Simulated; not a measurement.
Run report: Mg8IO8, single-point calculation (part 1 of 2)

Mg8IO8 (slab, 34 atoms in the cell), computed with DFT PBE+D3(BJ), scalar-relativistic, plane waves, PAW, no spin polarisation.

The structure derives from an entry of the Crystallography Open Database. It belongs to a series of runs on one base structure; here: the whole at its places in the relaxed adsorbed structure. Figures and captions count atoms from 1; the log counts them from 0 in places.

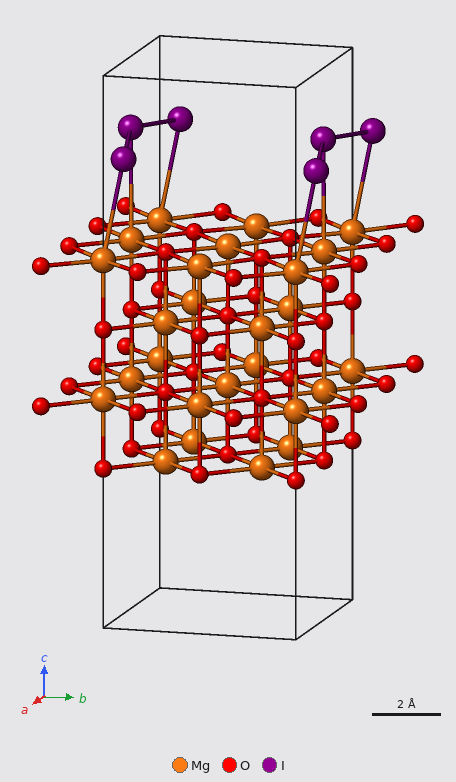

Figure 1. The input geometry (ball-and-stick view of the cell of the calculation, with the vacuum cut short, seen slightly off an axis; bonded neighbours outside the cell are drawn too). An atom can appear more than once, as a periodic image.

The input
```yaml
crystal:
  lattice:
    - [5.9506164676, 0.0, 0.0]
    - [0.0, 5.9506164676, 0.0]
    - [0.0, 0.0, 25.5403818847]
  atoms:
    - { symbol: Mg, position: [0.25, 0.25, 0.313229459] }
    - { symbol: Mg, position: [0.25, 0.75, 0.313229459] }
    - { symbol: Mg, position: [0.75, 0.25, 0.313229459] }
    - { symbol: Mg, position: [0.75, 0.75, 0.313229459] }
    - { symbol: O, position: [0.5, 0.5, 0.313229459] }
    - { symbol: O, position: [0.5, 0.0, 0.313229459] }
    - { symbol: O, position: [0.0, 0.5, 0.313229459] }
    - { symbol: O, position: [0.0, 0.0, 0.313229459] }
    - { symbol: Mg, position: [0.5, 0.5, 0.3956033498] }
    - { symbol: Mg, position: [0.5, 0.0, 0.3956033498] }
    - { symbol: Mg, position: [0.0, 0.5, 0.3956033498] }
    - { symbol: Mg, position: [0.0, 0.0, 0.3956033498] }
    - { symbol: O, position: [0.75, 0.75, 0.3956033498] }
    - { symbol: O, position: [0.75, 0.25, 0.3956033498] }
    - { symbol: O, position: [0.25, 0.75, 0.3956033498] }
    - { symbol: O, position: [0.25, 0.25, 0.3956033498] }
    - { symbol: Mg, position: [0.7498769228, 0.7502854405, 0.4784845258] }
    - { symbol: Mg, position: [0.7498517284, 0.2500281064, 0.4783762603] }
    - { symbol: Mg, position: [0.2498226779, 0.7502928632, 0.4784625191] }
    - { symbol: Mg, position: [0.2498253554, 0.2500272946, 0.478327127] }
    - { symbol: O, position: [-0.0001117608, 0.0002366779, 0.4781706432] }
    - { symbol: O, position: [-0.0001139446, 0.5000585016, 0.4780505973] }
    - { symbol: O, position: [0.4997764402, 0.0002673731, 0.478281319] }
    - { symbol: O, position: [0.4997683679, 0.500056702, 0.4780601715] }
    - { symbol: Mg, position: [-0.0002080388, -0.0008792978, 0.5605579979] }
    - { symbol: Mg, position: [-0.0001678821, 0.5010819065, 0.5602236321] }
    - { symbol: Mg, position: [0.4997700977, -0.0006192091, 0.5610690757] }
    - { symbol: Mg, position: [0.4998545687, 0.5012776508, 0.5602932853] }
    - { symbol: O, position: [0.2501149284, 0.2513617061, 0.561939385] }
    - { symbol: O, position: [0.2497873407, 0.7495637125, 0.5619336472] }
    - { symbol: O, position: [0.7493335643, 0.251453244, 0.5617885432] }
    - { symbol: O, position: [0.7498571327, 0.7495438759, 0.5619499942] }
    - { symbol: I, position: [-0.4992458678, -0.0046833553, 0.6943047762] }
    - { symbol: I, position: [-0.0010265315, 0.1051323914, 0.6818844568] }
basis:
  ecutwfc: 420
kpoints:
  mp_grid: { grid: [3, 3, 1] }
hamiltonian:
  xc: pbe
  dispersion: d3bj
scf:
  occupations: { method: gaussian, width: 0.05 }
output:
  forces: true
  eigenvalues: true
  write_density: true
  volumetric_format: npy
efield:
  axis: 3
  dipole_correction: true
  ramp_width: 0.04
```

Launch command:
```bash
dft run input.yaml --threads 4 --pin off --max-ram 10240MiB --backend cpu --events-out ev --progress --plain --runs-dir out
```

Log
```
Engine: dft, x86_64-unknown-linux-gnu
Pseudopotentials: kind: paw
Pseudopotential: Mg, paw, valence charge 10, recommended cutoff 420 eV (normal), Mg.paw
Pseudopotential: O, paw, valence charge 6, recommended cutoff 420 eV (normal), O.paw
Pseudopotential: I, paw, valence charge 17, recommended cutoff 420 eV (normal), I.paw
Functional definition: PBE
  parameter kappa = 0.804
  parameter beta = 0.06672455060314922
  exchange = pbe_x(kappa = kappa, mu = beta*pi^2/3)
  correlation = pbe_c(beta = beta)
Crystal: 34 atoms, lattice volume = 904.381 Å³
Basis set: ecut = 420 eV, 17541 PW (Γ), exchange–correlation on 80×80×360 points (8 copies of the dense FFT grid, shifted against one another)
Bands: 179, of which v1, the nominal top of the filled ones, is band 145 counted from 1 (144 counted from 0)
Symmetry: 1 space group operations
Space group: P1 (ITA 1), of the structure as read, at distance tolerance 9.7e-5 Å
k-points: 5 of 9 (time reversal used)
Non-local potential: Mg, projectors of the file, l = 0: 3, l = 1: 2, l = 2: 1
Non-local potential: O, projectors of the file, l = 0: 2, l = 1: 2, l = 2: 1
Non-local potential: I, projectors of the file, l = 0: 2, l = 1: 2, l = 2: 2, l = 3: 2
PAW form: soft (Blöchl's): semilocal exchange-correlation on the pseudo side does not see the compensation charge
PAW one-centre angular grid: Mg, 110 points (default); XC on 64 Gauss nodes
PAW one-centre angular grid: O, 110 points (default); XC on 64 Gauss nodes
PAW one-centre angular grid: I, 590 points (default); XC on 64 Gauss nodes
Initial density: superposition of atomic densities (neutral atoms: chi_scale 0, normalization atom), corrected by the library's trained network
Initial wavefunctions: pseudopotential atomic-orbital guess
Functional: x = pbe(κ = 0.804, μ = 0.2195149727645171), c = pbe(β = 0.06672455060314922)
SCF iter   1: F=—  HF=-54936.214319 eV  |F-HF|=—  |Δ(HF+E_count)|=         —  Δρ=2.52e-3  dr2=7.90e-1  ethr=1.77e-3  p=-0.571 e·Å  D=-1.14e-1 V/Å  ΔV_dip=2.92 eV  dr2_dipole=2.84e-1  V_vac-E_F(+/−)=6.04/3.12 eV  ⟨swp⟩=7.2  Hψ=3905  notcnv=0  defer=111
efield: sawtooth ramp at fractional position 0.9838 (placed from the atoms, in the widest stretch of the axis that holds none; the zero of the levels goes with the place), width 0.0400; the density the first Hamiltonian is built on has a dipole p = -0.571 e·Å; the dipole correction subtracts the counter field D = -1.14e-1 V/Å, which shifts the + side's vacuum level by +2.92 eV against the − side's; the planar-averaged density in the ramp window peaks in size at 4.3e-5 e/Å³
preconditioner: auto → Resta (q_TF=auto, 2.257 Å⁻¹)  ε∞=2.3  [insulator: Δε(μ)=1.318 eV  Ē_g=13.021 eV  σ=0.050 eV  W_gap=1.00  n_scr=166 (ndim 8)  ℏωp=14.7 eV  f_vac=0.548  D(μ)=0.00/eV (n_scr^D=0)  ε∞_Penn≈2.3  vacuum switching on, ρ_ref=1.2e-2 e/Å³]
SCF iter   2: F=—  HF=-54935.891484 eV  |F-HF|=—  |Δ(HF+E_count)|=   3.23e-1  Δρ=2.22e-3  dr2=6.94e-2  ethr=2.73e-4  p=-0.152 e·Å  D=-3.04e-2 V/Å  ΔV_dip=0.78 eV  dr2_dipole=1.19e-3  V_vac-E_F(+/−)=5.39/4.61 eV  ⟨swp⟩=3.6  Hψ=1412  notcnv=0  defer=132
SCF iter   3: F=—  HF=-54935.873730 eV  |F-HF|=—  |Δ(HF+E_count)|=   1.78e-2  Δρ=1.15e-3  dr2=1.05e-2  ethr=2.39e-5  p=-0.129 e·Å  D=-2.58e-2 V/Å  ΔV_dip=0.66 eV  dr2_dipole=6.46e-7  V_vac-E_F(+/−)=5.40/4.74 eV  ⟨swp⟩=2.2  Hψ=1645  notcnv=0  defer=138
SCF iter   4: F=—  HF=-54935.873390 eV  |F-HF|=—  |Δ(HF+E_count)|=   3.40e-4  Δρ=7.48e-4  dr2=6.11e-3  ethr=3.64e-6  p=-0.130 e·Å  D=-2.59e-2 V/Å  ΔV_dip=0.66 eV  dr2_dipole=4.27e-4  V_vac-E_F(+/−)=5.37/4.71 eV  ⟨swp⟩=2.2  Hψ=1123  notcnv=0  defer=138
SCF iter   5: F=—  HF=-54935.873677 eV  |F-HF|=—  |Δ(HF+E_count)|=   2.87e-4  Δρ=4.42e-4  dr2=5.23e-3  ethr=2.11e-6  p=-0.146 e·Å  D=-2.92e-2 V/Å  ΔV_dip=0.75 eV  dr2_dipole=1.04e-3  V_vac-E_F(+/−)=5.40/4.66 eV  ⟨swp⟩=2.2  Hψ=1092  notcnv=0  defer=138
SCF iter   6: F=—  HF=-54935.872932 eV  |F-HF|=—  |Δ(HF+E_count)|=   7.45e-4  Δρ=1.31e-4  dr2=1.78e-4  ethr=1.80e-6  p=-0.136 e·Å  D=-2.72e-2 V/Å  ΔV_dip=0.69 eV  dr2_dipole=8.46e-6  V_vac-E_F(+/−)=5.38/4.69 eV  ⟨swp⟩=2.0  Hψ=930  notcnv=0  defer=138
SCF iter   7: F=—  HF=-54935.872913 eV  |F-HF|=—  |Δ(HF+E_count)|=   1.94e-5  Δρ=5.00e-5  dr2=2.27e-5  ethr=6.15e-8  p=-0.135 e·Å  D=-2.71e-2 V/Å  ΔV_dip=0.69 eV  dr2_dipole=5.08e-7  V_vac-E_F(+/−)=5.38/4.69 eV  ⟨swp⟩=2.0  Hψ=1248  notcnv=0  defer=138
SCF iter   8: F=—  HF=-54935.872953 eV  |F-HF|=—  |Δ(HF+E_count)|=   4.01e-5  Δρ=2.99e-5  dr2=3.40e-5  ethr=7.82e-9  p=-0.136 e·Å  D=-2.73e-2 V/Å  ΔV_dip=0.70 eV  dr2_dipole=7.34e-6  V_vac-E_F(+/−)=5.38/4.68 eV  ⟨swp⟩=2.0  Hψ=1491  notcnv=0  defer=138
SCF iter   9: F=—  HF=-54935.872950 eV  |F-HF|=—  |Δ(HF+E_count)|=   2.95e-6  Δρ=1.01e-5  dr2=4.82e-6  ethr=7.82e-9  p=-0.135 e·Å  D=-2.70e-2 V/Å  ΔV_dip=0.69 eV  dr2_dipole=1.44e-6  V_vac-E_F(+/−)=5.37/4.68 eV  ⟨swp⟩=2.0  Hψ=1014  notcnv=0  defer=138
SCF iter  10: F=—  HF=-54935.872949 eV  |F-HF|=—  |Δ(HF+E_count)|=   5.18e-7  Δρ=3.01e-6  dr2=3.62e-7  ethr=1.66e-9  p=-0.135 e·Å  D=-2.71e-2 V/Å  ΔV_dip=0.69 eV  dr2_dipole=9.96e-8  V_vac-E_F(+/−)=5.38/4.68 eV  ⟨swp⟩=2.0  Hψ=976  notcnv=0  defer=138
SCF iter  11: F=-54935.872949 eV  HF=-54935.872949 eV  |F-HF|=5.10e-9  |Δ(HF+E_count)|=   2.70e-8  Δρ=1.07e-6  dr2=1.22e-8  ethr=3.45e-11  p=-0.136 e·Å  D=-2.71e-2 V/Å  ΔV_dip=0.69 eV  dr2_dipole=1.01e-9  V_vac-E_F(+/−)=5.38/4.68 eV  ⟨swp⟩=22.2  Hψ=6575  notcnv=0
SCF 1 converged in 11 iterations: F = -54935.872949 eV  dr2 = 1.22e-8
  greatest PAW one-centre occupation: 1.000 electrons in one spin orbital (limit 2), on the Mg atom at site 10 (counted from 0), in its partial waves of l = 0
```

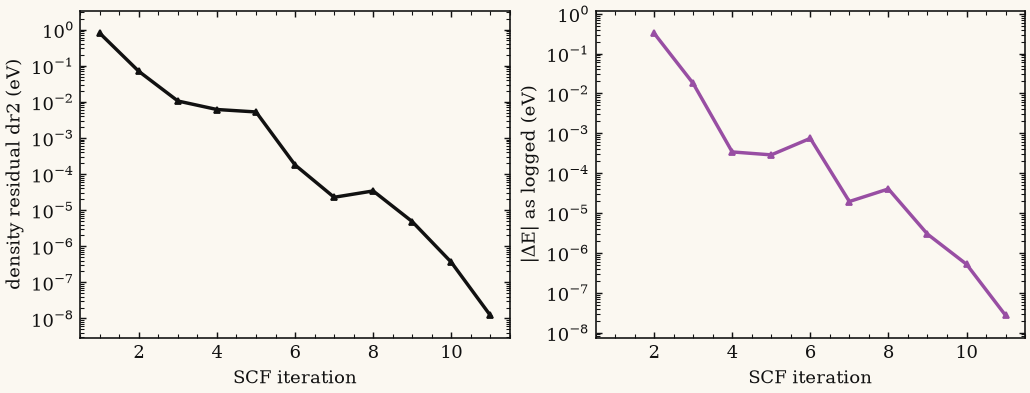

Figure 2. Convergence of the self-consistent field: density residual dr2 and size of the energy change against the SCF iteration. The residual falls almost steadily, with no more than small rises.

```
SCF converged after 11 iterations
Free energy (F): -54935.872949 eV
Harris-Foulkes:  -54935.872949 eV  (|F-HF|=5.10e-9)
Internal energy: -54935.872879 eV  (E = F + TS)
E sigma→0 (E₀):  -54935.872914 eV
Entropy (-TS):   -0.000071 eV (-0.002 meV/atom)
Fermi energy:    0.346553 eV
Dipole field:    D = -0.027149 V/Å  (p = -0.135690 e·Å, saw-weighted, corrected)
Work function:   Φ+ = 5.3758 eV   Φ− = 4.6824 eV
Levels:          The Fermi level and band energies are counted from a zero that moves with the ramp; work functions are not
--- Per-component energies (eV) ---
  E_band       = -7666.805940
  E_kinetic    = 4446.499202
  E_local      = -354424.294449  (includes V_loc(G=0)·N_el)
  E_nonlocal   = 2100.847824
  E_hartree    = 172226.007764
  E_xc         = -1930.748798
  E_vxc        = -2402.074940  (∫ρ·V_xc dr)
  E_paw        = -16831.219601  (= ΣΔE_a)
  E_vpaw       = -1832.381573  (= ΣTr[D̂ρ^β])
  E_aug_tail   = 0.039856  (compensation charges beyond the density's cutoff)
  E_efield     = 0.001842  (sawtooth field / dipole correction)
  E_vefield    = -7.494073  (∫n·V_field dr)
  E_ewald      = 139484.715097
  E_disp       = -7.721615  (pairwise vdW)
  E_smearing   = -0.000071  (= −TS)
  E_closure    = -0.000000  (closes the sum)
  Σ components = -54935.872949   (vs F -54935.872949, Δ=0.00e0)
--- Forces (eV/Å), atoms counted from 1 ---
  atom   1  Mg     0.00018522    -0.00027157     0.41010473
  atom   2  Mg     0.00030774     0.00033326     0.40882919
  atom   3  Mg    -0.00028799    -0.00026955     0.41049916
  atom   4  Mg    -0.00040885     0.00033001     0.40881896
  atom   5  O     -0.00018578     0.00030238    -0.53560961
  atom   6  O     -0.00018242    -0.00024431    -0.53579954
  atom   7  O      0.00002235     0.00051896    -0.53514599
  atom   8  O      0.00001732    -0.00045930    -0.53552393
  atom   9  Mg    -0.00052075     0.00161457     0.07910181
  atom  10  Mg    -0.00044881     0.00100672     0.08406290
  atom  11  Mg    -0.00238919     0.00246363     0.08376755
  atom  12  Mg    -0.00245298     0.00028201     0.08046286
  atom  13  O     -0.00481526     0.00807169     0.05792396
  atom  14  O     -0.00337478    -0.00492426     0.04798206
  atom  15  O      0.00107290     0.00817873     0.05495181
  atom  16  O     -0.00040415    -0.00498397     0.04505235
  atom  17  Mg    -0.00846801    -0.00054351     0.00246040
  atom  18  Mg    -0.00776843     0.00093293     0.00318748
  atom  19  Mg     0.00954900    -0.00104236     0.00728851
  atom  20  Mg     0.00877087     0.00081811     0.01663278
  atom  21  O     -0.00129631    -0.00036662    -0.00186712
  atom  22  O     -0.00046562     0.00065899    -0.00747391
  atom  23  O      0.00423865     0.00038053    -0.00940808
  atom  24  O      0.00428079     0.00051421    -0.00894528
  atom  25  Mg     0.00022007     0.01089001     0.03966108
  atom  26  Mg    -0.00003515    -0.00943094     0.00393877
  atom  27  Mg     0.00023242     0.00621549     0.00195154
  atom  28  Mg    -0.00363513    -0.00918914    -0.00130694
  atom  29  O      0.00339565     0.00120574    -0.01731631
  atom  30  O      0.00011375    -0.00160963    -0.01867707
  atom  31  O      0.00203454    -0.00435328    -0.00011677
  atom  32  O      0.00036349     0.00131311    -0.02123425
  atom  33  I     -0.00319303    -0.01015457     0.00661384
  atom  34  I      0.00552780     0.00180125    -0.02473789
  max |Σ_I F_I| component: 1.29e-4 eV/Å
--- Band table (eV; the first three rows and the last of 5) ---
  k-point 0: bands = ["-72.5838", "-72.5810", "-72.5809", "-72.5781", "-72.3555", "-72.3507", "-72.3438", "-72.3191", "-72.0150", "-72.0117", "-72.0090", "-72.0059", "-71.9920", "-71.9880", "-71.9842", "-71.9809", "-45.1445", "-45.0736", "-45.0507", "-45.0146", "-44.9802", "-44.9311", "-44.7672", "-44.7641", "-44.6628", "-44.6604", "-39.4151", "-39.4114", "-39.4112", "-39.4073", "-39.3314", "-39.3314", "-39.3220", "-39.3220", "-39.2863", "-39.2863", "-39.2808", "-39.2808", "-39.1830", "-39.1818",
      "-39.1750", "-39.1423", "-39.0996", "-39.0980", "-39.0890", "-39.0862", "-39.0531", "-39.0500", "-39.0376", "-39.0355", "-38.8069", "-38.8067", "-38.7963", "-38.7960", "-38.7930", "-38.7913", "-38.7845", "-38.7671", "-38.7640", "-38.7639", "-38.7571", "-38.7569", "-38.7559", "-38.7536", "-38.7495", "-38.7492", "-38.7478", "-38.7443", "-38.7403", "-38.7384", "-38.7307", "-38.7290", "-38.7246", "-38.7233", "-16.7891", "-16.2547", "-15.7458", "-15.7367", "-15.7181", "-15.7173",
      "-15.6873", "-15.4484", "-15.4383", "-15.4236", "-15.4219", "-15.4218", "-15.1959", "-15.1927", "-15.1278", "-14.8971", "-13.0693", "-11.1736", "-4.7922", "-4.0205", "-4.0168", "-3.9806", "-3.9745", "-3.5392", "-3.5375", "-3.4504", "-3.3450", "-3.3411", "-3.2799", "-3.2265", "-2.8649", "-2.8552", "-2.7474", "-2.2789", "-2.2346", "-2.0021", "-1.9950", "-1.3645", "-1.3347", "-1.3322", "-1.3140", "-1.2623", "-1.2172", "-1.1348", "-1.1239", "-1.1197",
      "-0.9692", "-0.9139", "-0.9138", "-0.7904", "-0.5208", "-0.5068", "-0.4955", "-0.4937", "-0.4908", "-0.4078", "-0.4074", "-0.4007", "-0.3847", "-0.3845", "-0.3087", "-0.2963", "-0.2044", "-0.2043", "-0.1754", "-0.0232", "-0.0200", "0.0242", "0.0248", "0.2316", "0.2330", "1.8011", "3.6119", "4.2092", "5.2050", "5.5445", "5.7014", "6.3021", "6.4237", "6.7084", "6.7097", "7.0097", "7.1046", "7.1991", "7.5330", "7.8186",
      "7.8212", "7.9635", "8.1860", "8.2556", "8.2776", "8.5774", "8.7858", "8.8205", "8.8538", "8.9354", "9.0393", "9.1295", "9.2493", "9.4624", "9.5273", "9.5283", "9.5655", "9.6050", "9.6661"]
```

Cost: the PBE+D3(BJ) single point behind this (34 atoms in its input) took 41 s of wall time on 4 threads of AMD EPYC 7R43 (Zen 3), with a peak memory of 3 GiB. The host was shared, and the program was a development build.
